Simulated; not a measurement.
## Run report: AlP, GW calculation

- system: AlP (F-43m, 2 atoms in the cell)
- method: DFT, LDA, plane waves, PAW, no spin polarisation

The structure derives from an entry of the Crystallography Open Database. Some settings of this run were made unusual or wrong on purpose. The geometry comes from this level: r2SCAN.

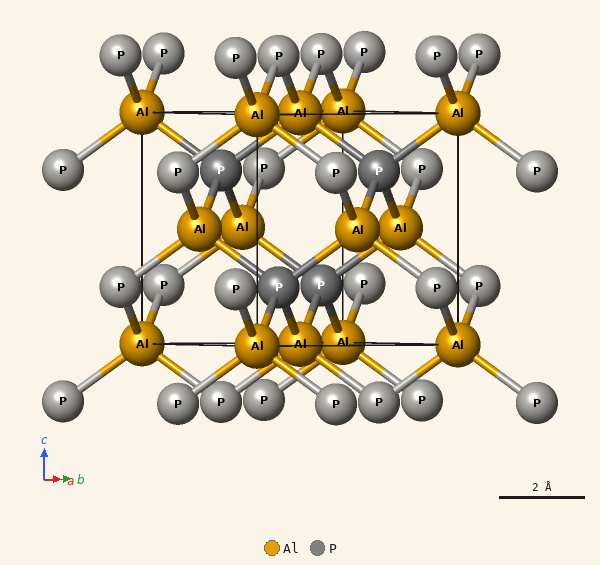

The structure (ball-and-stick view of the cell 4 times as large as that of the calculation, set on its symmetry axes, seen at an oblique angle; neighbours outside the cell are drawn fainter). Near neighbours in the crystal (not all of them lie inside the picture): Al has 4 P at 2.37 Å; P has 4 Al at 2.37 Å.

## What the run reported

| quantity | value |
| --- | --- |
| outcome | converged |
| space group (tolerance 0.01 Å) | F-43m (216) |
| electrons treated | 8 |
| free energy | −1239.9330 eV |
| Fermi energy | 4.809 eV |
| gap on the k-point mesh | 1.43 eV |
| quasiparticle gap on the mesh | 2.04 eV |
| hardware | 4 threads of an x86-64 CPU, shared host |
| wall time | 2.7 s (CPU time 4.9 s) |
| peak memory | 0.3 GiB |

## What went wrong

Some settings of this run were drawn to be unusual or wrong. It converged; results that depend on the unusual settings are not reference values. The GW levels are not extrapolated in basis or mesh.

## Input file
```yaml
crystal:
  lattice:
    - [0.0, 2.7392607939, 2.7392607939]
    - [2.7392607939, 0.0, 2.7392607939]
    - [2.7392607939, 2.7392607939, 0.0]
  atoms:
    - { symbol: Al, position: [0.0, 0.0, 0.0] }
    - { symbol: P, position: [0.25, 0.25, 0.25] }
kpoints:
  mp_grid: { grid: [4, 4, 4] }
hamiltonian:
  xc: lda
scf:
  occupations: { method: fixed }
gw:
  n_empty_bands: 8
  ecut_chi: 80
  qp_bands: [v1, c1]
  qp_kpoints: band_edges
  screening: { model: contour_deformation }
```

Launched with:
```bash
dft run input.yaml --threads 4 --pin off --max-ram 3686MiB --backend cpu --events-out ev --progress --plain --runs-dir out
```

## The program's output
```
Engine: dft, x86_64-unknown-linux-gnu
Pseudopotentials: kind: paw
Pseudopotential: Al, paw, valence charge 3, recommended cutoff 420 eV (normal), Al.paw
Pseudopotential: P, paw, valence charge 5, recommended cutoff 420 eV (normal), P.paw
Functional definition: SPW92
  exchange = slater_x
  correlation = pw_c
Crystal: 2 atoms, lattice volume = 41.108 Å³
Basis set: ecut = 420 eV, 821 PW (Γ)
Bands: 8, of which v1, the nominal top of the filled ones, is band 4 counted from 1 (3 counted from 0)
Symmetry: 24 space group operations
Space group: F-43m (ITA 216), of the structure as read, at distance tolerance 3.5e-5 Å
k-points: 8 of 64 (time reversal used)
Non-local potential: Al, projectors of the file, l = 0: 2, l = 1: 2, l = 2: 1
Non-local potential: P, projectors of the file, l = 0: 2, l = 1: 2, l = 2: 2
PAW form: soft (Blöchl's): semilocal exchange-correlation on the pseudo side does not see the compensation charge
PAW frozen core: Al, regenerated for the run's functional, and the local potential with it (the file was generated under x = pbe(κ = 0.804, μ = 0.2195149727645171), c = pbe(β = 0.06672455060314922))
PAW frozen core: P, regenerated for the run's functional, and the local potential with it (the file was generated under x = pbe(κ = 0.804, μ = 0.2195149727645171), c = pbe(β = 0.06672455060314922))
PAW one-centre angular grid: Al, 110 points (default); XC on 64 Gauss nodes
PAW one-centre angular grid: P, 110 points (default); XC on 64 Gauss nodes
Initial density: superposition of atomic densities (neutral atoms: chi_scale 0, normalization atom), corrected by the library's trained network
Initial wavefunctions: pseudopotential atomic-orbital guess
Functional: x = slater, c = lda
SCF iter   1: F=—  HF=-1239.934445 eV  |F-HF|=—  |Δ(HF+E_count)|=         —  Δρ=3.37e-3  dr2=3.23e-3  ethr=1.77e-3  ⟨swp⟩=5.2  Hψ=471  notcnv=0  defer=11
preconditioner: auto → none  [insulator: Δε(μ)=1.426 eV  Ē_g=9.762 eV  n_scr=8 (ndim 8)  ℏωp=16.4 eV  f_vac=0.000  ε∞_Penn≈3.8]
SCF iter   2: F=—  HF=-1239.933225 eV  |F-HF|=—  |Δ(HF+E_count)|=   1.22e-3  Δρ=1.59e-3  dr2=6.26e-4  ethr=4.04e-5  ⟨swp⟩=2.8  Hψ=175  notcnv=0  defer=13
SCF iter   3: F=—  HF=-1239.933048 eV  |F-HF|=—  |Δ(HF+E_count)|=   1.77e-4  Δρ=1.37e-4  dr2=1.41e-5  ethr=7.83e-6  ⟨swp⟩=2.8  Hψ=117  notcnv=0  defer=12
SCF iter   4: F=—  HF=-1239.933043 eV  |F-HF|=—  |Δ(HF+E_count)|=   4.14e-6  Δρ=4.04e-5  dr2=8.94e-7  ethr=1.76e-7  ⟨swp⟩=2.2  Hψ=92  notcnv=0  defer=9
iter 5 did not close the SCF: its close was put off for the readings that it lacked (scf_convergence_deferred on its scf_iter line)
SCF iter   5: F=-1239.933043 eV  HF=-1239.933043 eV  |F-HF|=1.17e-9  |Δ(HF+E_count)|=   2.35e-7  Δρ=8.33e-6  dr2=1.67e-8  ethr=1.12e-8  ⟨swp⟩=2.5  Hψ=95  notcnv=0  defer=9
SCF iter   6: F=-1239.933043 eV  HF=-1239.933043 eV  |F-HF|=2.02e-11  |Δ(HF+E_count)|=   1.14e-9  Δρ=1.50e-6  dr2=4.93e-10  ethr=2.09e-10  ⟨swp⟩=4.8  Hψ=493  notcnv=0
SCF 1 converged in 6 iterations: F = -1239.933043 eV  dr2 = 4.93e-10
  greatest PAW one-centre occupation: 0.773 electrons in one spin orbital (limit 2), on the P atom at site 1 (counted from 0), in its partial waves of l = 0
```

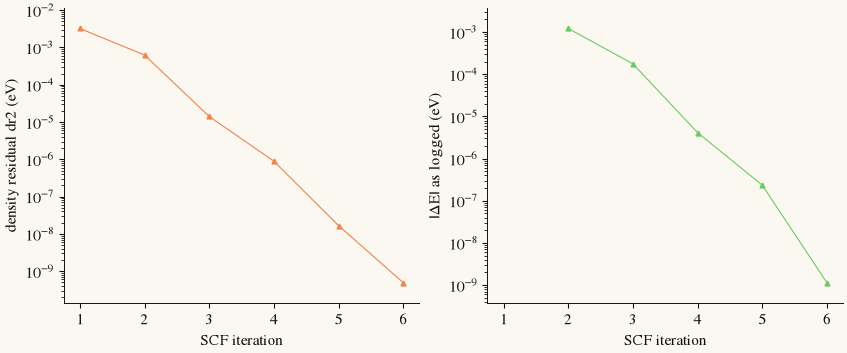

Convergence of the self-consistent field: density residual dr2 and size of the energy change against the SCF iteration. The residual falls at every step.

```
NSCF: frozen V_eff on 8 k-points
G₀W₀ screening: q 1/8
G₀W₀ screening: q 2/8 (q-point 5)
G₀W₀ screening: q 3/8 (q-point 6)
G₀W₀ screening: q 4/8 (q-point 2)
G₀W₀ screening: q 5/8 (q-point 4)
G₀W₀ screening: q 6/8 (q-point 8)
G₀W₀ screening: q 7/8 (q-point 3)
G₀W₀ screening: q 8/8 (q-point 7)
G₀W₀ self-energy: k 1/5
G₀W₀ self-energy: k 2/5
G₀W₀ self-energy: k 3/5
G₀W₀ self-energy: k 4/5
G₀W₀ self-energy: k 5/5
NSCF: frozen V_eff on 1 k-points
SCF converged after 6 iterations
Free energy (F): -1239.933043 eV
Harris-Foulkes:  -1239.933043 eV  (|F-HF|=2.02e-11)
Internal energy: -1239.933043 eV  (E = F + TS)
E sigma→0 (E₀):  -1239.933043 eV
Fermi energy:    4.809081 eV
--- Per-component energies (eV) ---
  E_band       = 3.009801
  E_kinetic    = 94.149927
  E_local      = -85.293449  (includes V_loc(G=0)·N_el)
  E_nonlocal   = 46.446682
  E_hartree    = 25.246957
  E_xc         = -100.675789
  E_vxc        = -90.376868  (∫ρ·V_xc dr)
  E_paw        = -983.500488  (= ΣΔE_a)
  E_vpaw       = -12.410387  (= ΣTr[D̂ρ^β])
  E_aug_tail   = -0.000001  (compensation charges beyond the density's cutoff)
  E_ewald      = -236.479949
  E_core_change = 0.173068  (= ΣΔE_core)
  E_smearing   = -0.000000  (= −TS)
  E_closure    = -0.000000  (closes the sum)
  Σ components = -1239.933043   (vs F -1239.933043, Δ=0.00e0)
--- Band table (eV; the first three rows and the last of 8) ---
  k-point 0: bands = ["-6.6490", "4.8091", "4.8091", "4.8091", "7.8147", "9.2412", "9.2412", "9.2412"]
  k-point 1: bands = ["-5.9940", "1.6050", "4.3650", "4.3650", "7.9234", "9.8280", "9.8280", "11.5063"]
  k-point 2: bands = ["-4.9722", "-0.7446", "4.0450", "4.0450", "7.4091", "9.5056", "9.5056", "12.8204"]
  k-point 7: bands = ["-4.2594", "-0.1433", "1.6227", "1.9761", "9.0019", "10.5816", "10.7856", "10.9961"]
--- G₀W₀: contour deformation, 5 samples at zero and on the imaginary axis and 2 off it, 64 q-points, 8 empty bands' worth ---
  eigenvalues of the whole cell's RPA ε∞ on this k-mesh (on a slab, of 1 + 4πα/V) = 11.6781, 11.6781, 11.6781; static W/v taken at q = 0 is 0.085630
  bands read: the sum over 12 bands ends inside a degenerate multiplet in 3 slots, whose members it reads at an even weight; the widest, k=0: bands 12 to 14 (counted from 1) at 1/3 each
  gw.qp_kpoints: band_edges: 5 of 8 stored k-points solved, in 1 pass; an edge of the gap read off the rows below is read off those points alone
    valence top: of the k-points left out ik 5 came nearest to being solved in a further pass, in band 4 (counted from 1, as in the quasiparticle table): it holds the edge there only if its correction is more favourable than any solved in that band by at least 0.843 eV; those differ by 0.274 eV
    conduction bottom: of the k-points left out ik 3 came nearest to being solved in a further pass, in band 5 (counted from 1, as in the quasiparticle table): it holds the edge there only if its correction is more favourable than any solved in that band by at least 1.276 eV; those differ by 0.383 eV
    ik  band        ε_KS         Σx   Σc(E_QP)       V_xc       Z   E_QP_lin       E_QP  E_QP is
     0     4      4.8091   -15.9952     2.5236   -13.9756  0.7725     5.3105     5.3130  root
     0     5      7.8147    -8.5321    -3.4789   -13.5106  0.7870     9.3460     9.3143  root
     1     4      4.3650   -15.8888     2.5967   -13.7415  0.7690     4.8122     4.8144  root
     1     5      7.9234    -7.2621    -3.3312   -12.0826  0.7902     9.4441     9.4128  root
     2     4      4.0450   -15.9763     2.7129   -13.6656  0.7655     4.4454     4.4472  root
     2     5      7.4091    -7.3536    -3.1968   -12.0110  0.7935     8.8964     8.8696  root
     4     4      3.2583   -15.6788     2.8763   -13.1042  0.7573     3.5588     3.5601  root
     4     5      7.4481    -5.6493    -3.1679   -10.1255  0.7968     8.7783     8.7563  root
     6     4      2.7043   -15.6893     3.0654   -12.8540  0.7491     2.9334     2.9343  root
     6     5      6.2401    -5.2035    -3.0073    -9.3276  0.8009     7.3702     7.3569  root
```
